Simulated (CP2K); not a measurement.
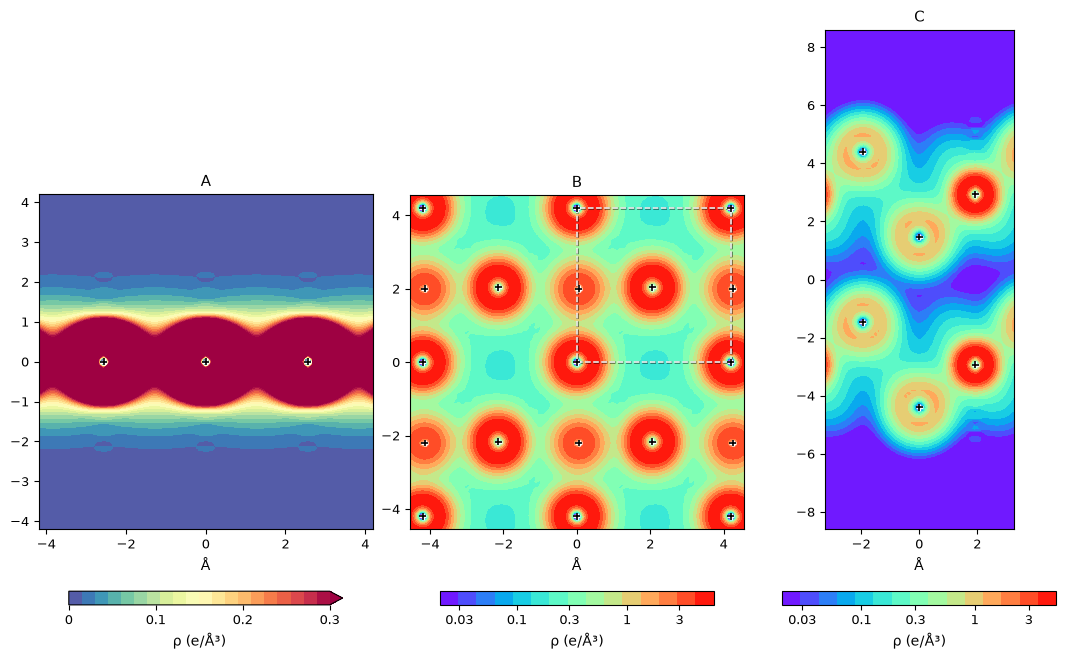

The valence electron density of 3 systems, each on a plane through atoms (crosses mark nuclei in the plane).

All numbers below come from CP2K, Kohn-Sham DFT of a periodic cell, PBE, GTH-PBE with UZH-TZVP basis.

System 1: TaS2 (slab), the (110) plane of the calculation cell, a cut from vacuum to vacuum. Not relaxed (largest force component 1.3 eV/Å).

```xyz
6
Lattice="3.3500 0.0000 0.0000 -1.6750 2.9012 0.0000 0.0000 0.0000 23.7900" Properties=species:S:1:pos:R:3 pbc="T T T"
S     1.6750    0.9671    7.5000
Ta    0.0000    0.0000    8.9650
S     0.0000    1.9341   10.4300
S     1.6750    0.9671   13.3600
Ta    0.0000    0.0000   14.8250
S     0.0000    1.9341   16.2900
```

System 2: Mo2N, the (001) plane of the conventional cell. Space group P1; changed on purpose from its base cell (atoms moved at random by about 0.05 A); not relaxed (largest force 1.8 eV/Å); computed pressure about 15 GPa in this cell.

```
Mo N
1.0
    -1.77038    2.38448   -2.96985
    -1.77038    2.38448    2.96985
     4.98197    0.00000    0.00000
Mo N
4 2
Direct
  0.74284 0.75614 0.48659
  0.48862 0.98658 0.97882
  0.00166 0.51316 0.02594
  0.24440 0.25246 0.50956
  0.76134 0.23827 0.49879
  0.99259 0.98825 0.99849
```

System 3: Nb, the (100) plane of the calculation cell, a cut from vacuum to vacuum. 

```yaml
crystal:
  lattice:
    - [2.55868, 0.00000, 0.00000]
    - [0.00000, 2.55861, 0.00000]
    - [0.00000, 0.00000, 23.80000]
  atoms:
    - { symbol: Nb, position: [0.00000, 0.50000, 0.29412] }
```

> Match each panel to its system.

Panel A is system 3, Nb: the plane holds Nb. Nb–Nb (2.56 Å): ρ at the midpoint is about 0.51 e/Å³. Panel B is system 2, Mo2N: the plane holds Mo and N. Mo–N (2.00 Å): the density is about 0.88 e/Å³ at the midpoint. Panel C is system 1, TaS2: the plane holds S and Ta. Ta–S (2.43 Å): the density is about 0.56 e/Å³ at the midpoint.

Time and hardware: 3 timed runs behind this took 13 s to 13 min of wall time each, on 2 threads or MPI ranks of various Arm Neoverse and Intel Xeon processors. For example: PBE single point, 13 min on 2 MPI ranks. Launch command of the longest: `OMP_NUM_THREADS=1 mpirun -n 2 cp2k.psmp -i mo2n_scf.inp -o mo2n_scf.out`. The hosts were shared with other jobs, which can slow a run.
